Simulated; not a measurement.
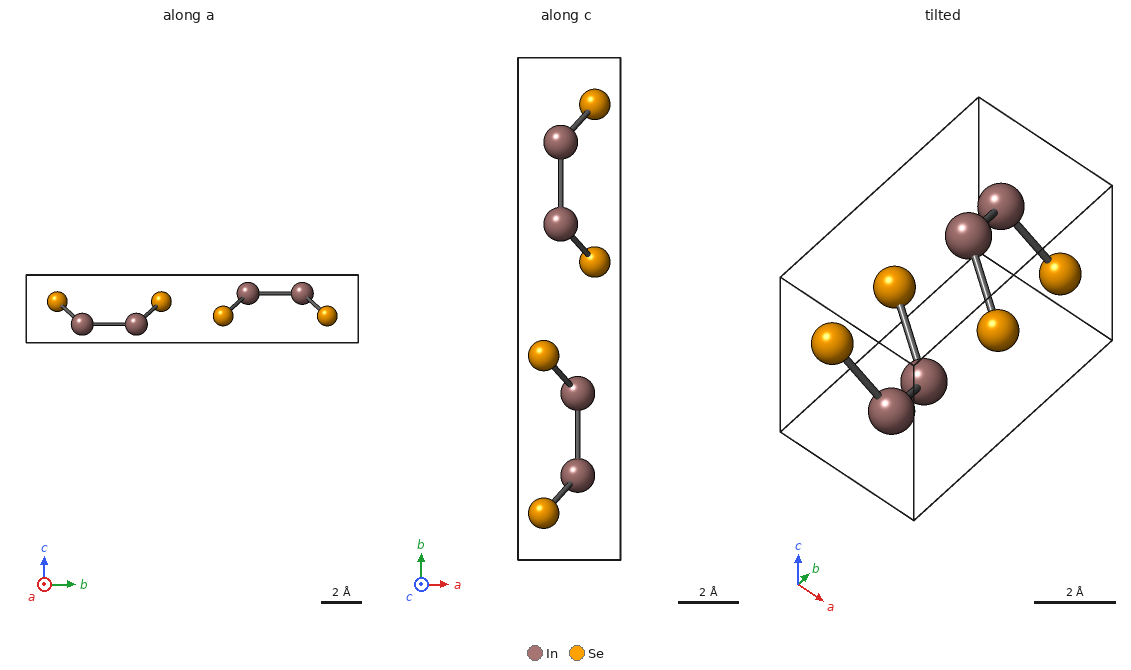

We look at a ball-and-stick model of the crystal along the a axis, along the c axis and slightly off an axis. The wireframe shows the conventional unit cell.

Cell parameters: a = 4.006 Å, b = 17.002 Å, c = 4.006 Å, α = 90.00°, β = 120.00°, γ = 90.00°.

Connected in the drawing: In–In up to 3.01 Å, In–Se up to 3.33 Å (cut-off distances).

> What is the chemical formula?

InSe. The cell holds 4 In, 4 Se, counting shared atoms by their share.

> What space-group symmetry does the structure have?

P2_1/m (No. 11), with In on 4f and Se on 4f.

> What is the topology of the bonding, in broad terms?

The contacts within bonding distance build InSe layers parallel to (010).

Starting structure: a structure as deposited in the Crystallography Open Database. The cell was then strained or its atoms displaced on purpose. It went into a calculation with the program.

Timing: a run of the PBEsol single point behind this (8 atoms in its input) took 57 s of wall time on 2 threads of Intel Xeon Platinum 8375C (Ice Lake), with a peak memory of 1.7 GiB. The host was shared with other jobs. The program was a development build.
